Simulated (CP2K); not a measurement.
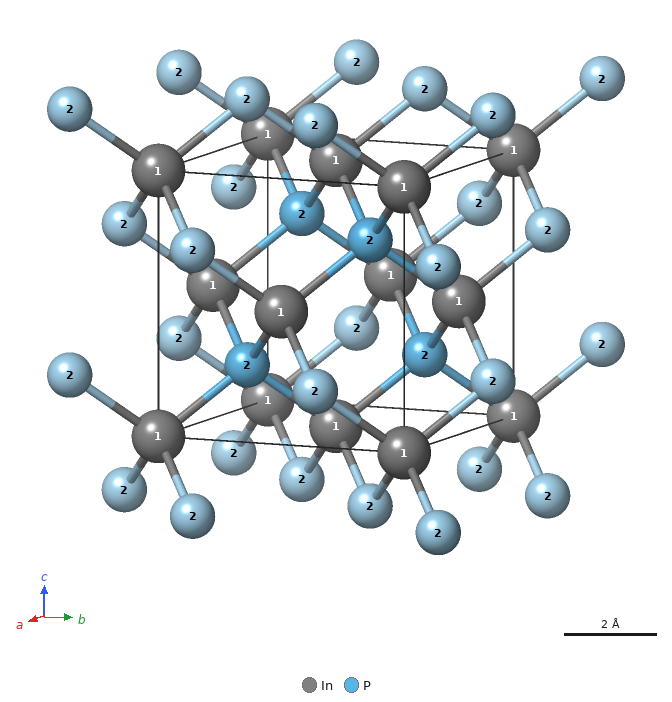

**Figure 1.** The starting structure (ball-and-stick view of the cell 4 times as large as that of the calculation, set on its symmetry axes, seen slightly off an axis; neighbours outside the cell are drawn fainter; atoms are numbered from 1 in the order of the input). Near neighbours in the crystal (not all of them lie inside the picture): In has 4 P at 2.56 Å; P has 4 In at 2.56 Å.

Geometry relaxation of InP (part 1 of 3)

InP (F-43m, 2 atoms in the cell), computed with DFT, PBE, Gaussian and plane waves, basis SZV-MOLOPT-SR-GTH, GTH potentials (CP2K 2026.2).

The structure derives from an entry of the Crystallography Open Database. The geometry comes from this level: r2SCAN.

### The input
```
&GLOBAL
 PROJECT run
 RUN_TYPE CELL_OPT
 PRINT_LEVEL LOW
&END GLOBAL
&MOTION
 &CELL_OPT
  OPTIMIZER BFGS
  KEEP_SPACE_GROUP T
  KEEP_SYMMETRY F
  EXTERNAL_PRESSURE [bar] 0.0
  PRESSURE_TOLERANCE [bar] 300
  MAX_FORCE 3e-4
  MAX_ITER 30
 &END CELL_OPT
 &PRINT
  &CELL
  &END CELL
  &FORCES
  &END FORCES
  &STRESS
  &END STRESS
 &END PRINT
&END MOTION
&FORCE_EVAL
 METHOD QS
 STRESS_TENSOR ANALYTICAL
 &DFT
  BASIS_SET_FILE_NAME BASIS_MOLOPT
  POTENTIAL_FILE_NAME GTH_POTENTIALS
  &QS
   EXTRAPOLATION USE_GUESS
  &END QS
  &MGRID
   CUTOFF 280
   REL_CUTOFF 50
  &END MGRID
  &XC
   &XC_FUNCTIONAL PBE
   &END XC_FUNCTIONAL
  &END XC
  &KPOINTS
   SCHEME MONKHORST-PACK 5 5 5
   SYMMETRY F
   FULL_GRID F
  &END KPOINTS
  &SCF
   ADDED_MOS 8
   EPS_SCF 1e-6
   MAX_SCF 80
   &DIAGONALIZATION
   &END DIAGONALIZATION
   &MIXING
    METHOD BROYDEN_MIXING
    ALPHA 0.3
   &END MIXING
   &SMEAR
    METHOD FERMI_DIRAC
    ELECTRONIC_TEMPERATURE [K] 232
   &END SMEAR
   &PRINT
    &ITERATION_INFO
    &END ITERATION_INFO
   &END PRINT
  &END SCF
 &END DFT
 &SUBSYS
  &CELL
   A 4.17732294 0.00000000 0.00000000
   B 2.08866147 3.61766778 0.00000000
   C 2.08866147 1.20588926 3.41076989
  &END CELL
  &COORD
   SCALED
   In -0.00000000 0.00000000 0.00000000
   P 0.25000000 0.25000000 0.25000000
  &END COORD
  &KIND In
   BASIS_SET SZV-MOLOPT-SR-GTH
   POTENTIAL GTH-PBE
  &END KIND
  &KIND P
   BASIS_SET SZV-MOLOPT-SR-GTH
   POTENTIAL GTH-PBE
  &END KIND
 &END SUBSYS
 &PRINT
  &STRESS_TENSOR
  &END STRESS_TENSOR
  &FORCES
  &END FORCES
 &END PRINT
&END FORCE_EVAL
```

Machine: 2 threads of AMD EPYC (Zen 3), 189 GiB of memory available, shared host.

Command:
```bash
cp2k.psmp -i run.inp
```

### What the program printed
```
CP2K| version string:                                       CP2K version 2026.2
 CP2K|            td4 dftd4_v4_2 s_dftd3 mctc-lib tblite sirius libvori libbqb l
 CP2K|            libvdwxc hdf5 trexio greenx
 CP2K| Input file name                                                   run.inp

 GLOBAL| Force Environment number                                              1
 GLOBAL| Cholesky decomposition library                                ScaLAPACK
 GLOBAL| Direct generalized diagonalization requested                          F
 GLOBAL| Matrix multiplication library                                 ScaLAPACK

 GENERATE|  Preliminary Number of Bonds generated:                             0
 GENERATE|  Achieved consistency in connectivity generation.

 *******************************************************************************
 *******************************************************************************
 **                                                                           **
 **     #####                         ##              ##                      **
 **    ##   ##            ##          ##              ##                      **
 **   ##     ##                       ##            ######                    **
 **   ##     ##  ##   ##  ##   #####  ##  ##   ####   ##    #####    #####    **
 **   ##     ##  ##   ##  ##  ##      ## ##   ##      ##   ##   ##  ##   ##   **
 **   ##  ## ##  ##   ##  ##  ##      ####     ###    ##   ######   ######    **
 **    ##  ###   ##   ##  ##  ##      ## ##      ##   ##   ##       ##        **
 **     #######   #####   ##   #####  ##  ##  ####    ##    #####   ##        **
 **           ##                                                    ##        **
 **                                                                           **
 **                                                ... make the atoms dance   **
 **                                                                           **
 **                      J. Chem. Phys. 152, 194103 (2020)                    **
 **                                                                           **
 *******************************************************************************

 *** available. The full set of unoccupied MOs will be used. Use           ***
 *** 'ADDED_MOS -1' to always use all available MOs and to get rid of this ***
 *** warning.                                                              ***

 TOTAL NUMBERS AND MAXIMUM NUMBERS

  Total number of            - Atomic kinds:                                   2
                             - Atoms:                                          2
                             - Shell sets:                                     2
                             - Shells:                                         5
                             - Primitive Cartesian functions:                 10
                             - Cartesian basis functions:                     14
                             - Spherical basis functions:                     13

  Maximum angular momentum of- Orbital basis functions:                        2
                             - Local part of the GTH pseudopotential:          0
                             - Non-local part of the GTH pseudopotential:      4

 SCF PARAMETERS         Density guess:                                    ATOMIC
                        --------------------------------------------------------
                        max_scf:                                              80
                        max_scf_history:                                       0
                        max_diis:                                              4
                        --------------------------------------------------------
                        eps_scf:                                        1.00E-06
                        eps_scf_history:                                0.00E+00
                        eps_diis:                                       1.00E-01
                        eps_eigval:                                     1.00E-05
                        --------------------------------------------------------
                        level_shift [a.u.]:                             0.000000
                        added MOs                                         4    0
                        --------------------------------------------------------
                        Mixing method:                            BROYDEN_MIXING
                                                charge density mixing in g-space
                        --------------------------------------------------------
                        Smear method:                                FERMI_DIRAC
                        Electronic temperature [K]:                        232.0
                        Electronic temperature [a.u.]:                  7.35E-04
                        Accuracy threshold:                             1.00E-10
                        --------------------------------------------------------
                        No outer SCF

 CELL_OPT| Pressure tolerance [bar]:                                       300.0
 CELL_OPT| Keep volume of cell:                                               NO
 CELL_OPT| Keep angles between the cell vectors:                              NO
 CELL_OPT| Keep cell symmetry:                                                NO
 CELL_OPT| Constraint:                                                      NONE

 BFGS| Use rational function optimization for step estimation:                NO
 BFGS| Use model Hessian for initial guess:                                   NO
 BFGS| Restart Hessian:                                                       NO
 BFGS| Trust radius:                                                       0.472

 -------------------------------------------------------------------------------
 ----                   SPACE GROUP SYMMETRY INFORMATION                    ----
 -------------------------------------------------------------------------------
 SPGR| SPACE GROUP NUMBER:                                                   216
 SPGR| INTERNATIONAL SYMBOL:                                               F-43m
 SPGR| POINT GROUP SYMBOL:                                                  -43m
 SPGR| SCHOENFLIES SYMBOL:                                                  Td^2
 SPGR| NUMBER OF SYMMETRY OPERATIONS:                                         24
 SPGR| NUMBER OF UNIQUE ROTATIONS:                                            24
 SPGR| NUMBER OF REDUCED SYMMETRY OPERATIONS:                                 24
 SPGR| NUMBER OF PARTICLES AND SYMMETRIZED PARTICLES:                  2       2
 SPGR| NUMBER OF ATOMS AND SYMMETRIZED ATOMS:                          2       2
 SPGR| NUMBER OF SHELLS AND SYMMETRIZED SHELLS:                        0       0

 *******************************************************************************
 ***                     STARTING   CELL   OPTIMIZATION                      ***
 ***                                   BFGS                                  ***
 *******************************************************************************

 CELL| Volume [angstrom^3]:                                            51.544123
 CELL| Vector a [angstrom]:       4.177     0.000     0.000   |a| =     4.177323
 CELL| Vector b [angstrom]:       2.089     3.618     0.000   |b| =     4.177323
 CELL| Vector c [angstrom]:       2.089     1.206     3.411   |c| =     4.177323
 CELL| Angle (b,c), alpha [degree]:                                    60.000000
 CELL| Angle (a,c), beta  [degree]:                                    60.000000
 CELL| Angle (a,b), gamma [degree]:                                    60.000000
 CELL| Numerically orthorhombic:                                              NO
 CELL| Periodicity                                                           XYZ

 Extrapolation method: initial_guess

 Number of electrons:                                                         18
 Number of occupied orbitals:                                                  9
 Number of molecular orbitals:                                                13

 Number of orbital functions:                                                 13
 Number of independent orbital functions:                                     13

 SCF WAVEFUNCTION OPTIMIZATION

  ------------------------------------------------------------------------------
     1 NoMix/Diag. 0.30E+00    1.4     1.10996254       -62.8977071122 -6.29E+01
     2 Broy./Diag. 0.30E+00    1.3     0.03843128       -63.0023322077 -1.05E-01
     3 Broy./Diag. 0.30E+00    1.3     0.04342901       -62.9530274487  4.93E-02
     4 Broy./Diag. 0.30E+00    1.5     0.00460213       -62.9060184750  4.70E-02
     5 Broy./Diag. 0.30E+00    1.2     0.00026121       -62.8941368247  1.19E-02
     6 Broy./Diag. 0.30E+00    1.6     0.00020662       -62.8908255134  3.31E-03
     7 Broy./Diag. 0.30E+00    1.4     0.00000108       -62.8907128164  1.13E-04
     8 Broy./Diag. 0.30E+00    1.4     0.00000310       -62.8908652760 -1.52E-04
     9 Broy./Diag. 0.30E+00    1.3     0.00000002       -62.8908678960 -2.62E-06

  *** SCF run converged in     9 steps ***

  Electronic density on regular grids:        -17.9999999828        0.0000000172
  Core density on regular grids:               17.9999999979       -0.0000000021
  Total charge density on r-space grids:        0.0000000151
  Total charge density g-space grids:           0.0000000151

  Overlap energy of the core charge distribution:               0.00000000007591
  Self energy of the core charge distribution:               -106.35184076003340
  Core Hamiltonian energy:                                     31.89653073430371
  Hartree energy:                                              20.71874904896093
  Exchange-correlation energy:                                 -9.15430691931286
  Electronic entropic energy:                                  -0.00000000000138
  Fermi energy:                                                 0.19631322836331

  Total energy:                                               -62.89086789600708
  Total energy (extrapolated to T->0):                        -62.89086789600639

 ENERGY| Total FORCE_EVAL ( QS ) energy [hartree]            -62.890867254950166

 FORCES| Atomic forces [hartree/bohr]
 FORCES|   Atom     x               y               z               |f|
 FORCES|      1 -2.46849921E-08 -1.39507423E-08 -9.67753657E-09   2.99604199E-08
 FORCES|      2  2.27836882E-08  1.28529979E-08  8.90129121E-09   2.76320283E-08
 FORCES| Sum    -1.90130389E-09 -1.09774440E-09 -7.76245360E-10
 FORCES| Total atomic force                                       2.32863825E-09

 STRESS| Analytical stress tensor [bar]
 STRESS|                        x                   y                   z
 STRESS|      x        4.99264050388E+04   1.02002624816E+00   7.21267478551E-01
 STRESS|      y        1.02002624816E+00   4.99252294039E+04   4.15920630177E-01
 STRESS|      z        7.21267478551E-01   4.15920630177E-01   4.99249365785E+04
 STRESS| 1/3 Trace                                             4.99255236737E+04
 STRESS| Determinant                                           1.24442259032E+14

 STRESS| Eigenvectors and eigenvalues of the analytical stress tensor [bar]
 STRESS|                        1                   2                   3
 STRESS| Eigenvalues   4.99246397046E+04   4.99246421557E+04   4.99272891609E+04
 STRESS|      x          -0.565450872321     -0.118227253292      0.816264434831
 STRESS|      y           0.770463256092     -0.428932277651      0.471596726241
 STRESS|      z           0.294366577593      0.895566534529      0.333629885094

 SPGR STRESS| Symmetrized stress tensor [GPa]
 SPGR STRESS|                        x                   y                   z
 SPGR STRESS|      x        4.99255238051E+00  -3.34137733711E-17  -5.49727872761E-17
 SPGR STRESS|      y       -6.70827838467E-17   4.99255236436E+00  -1.49523392932E-16
 SPGR STRESS|      z       -5.28045127119E-17  -1.24602827443E-16   4.99255235726E+00
 SPGR STRESS| 1/3 Trace                                             4.99255236737E+00
 SPGR STRESS| Determinant                                           1.24442259148E+02

 SPGR STRESS| Eigenvectors and eigenvalues of the symmetrized stress tensor [GPa]
 SPGR STRESS|                        1                   2                   3
 SPGR STRESS| Eigenvalues   4.99255235726E+00   4.99255236436E+00   4.99255238051E+00
 SPGR STRESS|      x           0.000000000000      0.000000000000      1.000000000000
 SPGR STRESS|      y           0.000000000000      1.000000000000      0.000000000000
 SPGR STRESS|      z           1.000000000000      0.000000000000      0.000000000000

 OPT| **************************************************************************
 OPT| Step number                                                              0
 OPT| Optimization method                                                   BFGS
 OPT| Total energy [hartree]                                      -62.8908672550
 OPT| Internal pressure [bar]                                   49925.5236737449
 OPT| Used time [s]                                                       15.673
 OPT| **************************************************************************
 OPT| Estimated peak process memory [MiB]                                    251

 --------------------------
 OPTIMIZATION STEP:      1
 --------------------------

 CELL| Volume [angstrom^3]:                                            51.731502
 CELL| Vector a [angstrom]:       4.181     0.000     0.000   |a| =     4.181280
 CELL| Vector b [angstrom]:       2.089     3.622     0.000   |b| =     4.181280
 CELL| Vector c [angstrom]:       2.089     1.206     3.416   |c| =     4.181281
 CELL| Angle (b,c), alpha [degree]:                                    60.041732
 CELL| Angle (a,c), beta  [degree]:                                    60.031306
 CELL| Angle (a,b), gamma [degree]:                                    60.031304
 CELL| Numerically orthorhombic:                                              NO
 CELL| Periodicity                                                           XYZ

 Extrapolation method: initial_guess

 Number of electrons:                                                         18
 Number of occupied orbitals:                                                  9
 Number of molecular orbitals:                                                13

 Number of orbital functions:                                                 13
 Number of independent orbital functions:                                     13

 SCF WAVEFUNCTION OPTIMIZATION

  ------------------------------------------------------------------------------
     1 Broy./Diag. 0.30E+00    0.9     1.10807601       -62.8960071184 -6.29E+01
     2 Broy./Diag. 0.30E+00    1.2     0.03858987       -63.0036766502 -1.08E-01
     3 Broy./Diag. 0.30E+00    1.4     0.04349836       -62.9538786999  4.98E-02
     4 Broy./Diag. 0.30E+00    1.4     0.00463049       -62.9063015042  4.76E-02
     5 Broy./Diag. 0.30E+00    1.4     0.00026376       -62.8943782531  1.19E-02
     6 Broy./Diag. 0.30E+00    1.4     0.00020948       -62.8910312381  3.35E-03
     7 Broy./Diag. 0.30E+00    1.6     0.00000107       -62.8909185208  1.13E-04
     8 Broy./Diag. 0.30E+00    1.3     0.00000317       -62.8910731009 -1.55E-04
     9 Broy./Diag. 0.30E+00    1.9     0.00000002       -62.8910757483 -2.65E-06

  *** SCF run converged in     9 steps ***
```

Run time: the PBE relaxation behind this (2 atoms in its input) took 98 s of wall time on 2 threads of AMD EPYC (Zen 3). The machine was shared with other jobs, which can slow a run.
